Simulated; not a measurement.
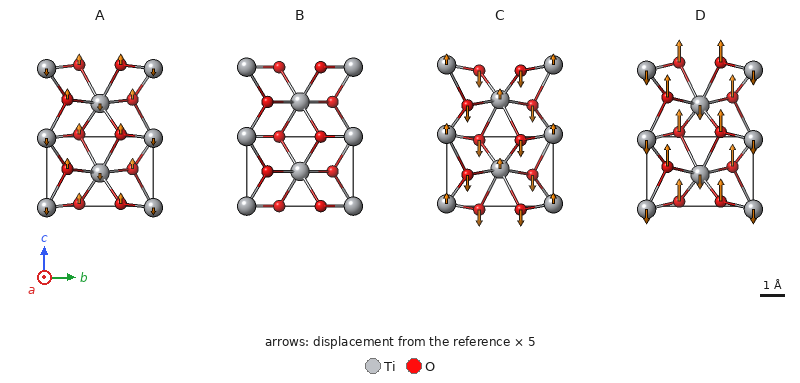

Energy scan for a crystal of TiO2 (P4_2/mnm), in which a normal mode at the zone centre is frozen in with the cell fixed, the amplitude being the largest displacement of an atom. Style: ball-and-stick. Shown: the cell of the calculation, repeated 2 × 1 × 2 with one cell outlined, along the a axis. Orange arrows: displacements from the reference.

All numbers below come from DFT r2SCAN+U, scalar-relativistic, plane waves, PAW. Settings: plane-wave cutoff 500 eV; k-point mesh 6 × 6 × 8; occupations gaussian; smearing width 0.05 eV; U Ti 4.0 eV; no spin polarisation. Energies (free energies at the smearing named) are counted from the relaxed crystal.

Question: Order these geometries by energy, lowest first.

Answer: Lowest first: B (the amplitude 0.00 Å, 0 meV/cell), A (the amplitude −0.10 Å, 154 meV/cell), C (the amplitude 0.15 Å, 419 meV/cell), D (the amplitude −0.20 Å, 913 meV/cell). Over the whole scan: the harmonic wavenumber of the mode is 255 cm⁻¹, a stable vibration. The lowest computed point lies at the amplitude 0.00 Å (0 meV/cell). At the ends of the scan the energy is 913 meV/cell (−0.20 Å) and 913 meV/cell (0.20 Å). The well is symmetric. At the highest point the shortest interatomic distance is 1.72 Å, against 1.96 Å in the reference. The distortion takes the space group from P4_2/mnm to P4_2nm.

Wall-clock times, where recorded: r2SCAN+U single point (9 runs, 6 atoms), 8.2 to 14 s each; r2SCAN+U phonon run, 1.8 min. They ran on 2 threads of AMD EPYC 7R43 (Zen 3). Launch command: `dft run input.yaml --threads 2 --pin off --max-ram 5120MiB --backend cpu --events-out ev --progress --plain --runs-dir out`. The times give a sense of scale, and aren't a controlled comparison. The hosts were shared, and the program was a development build.
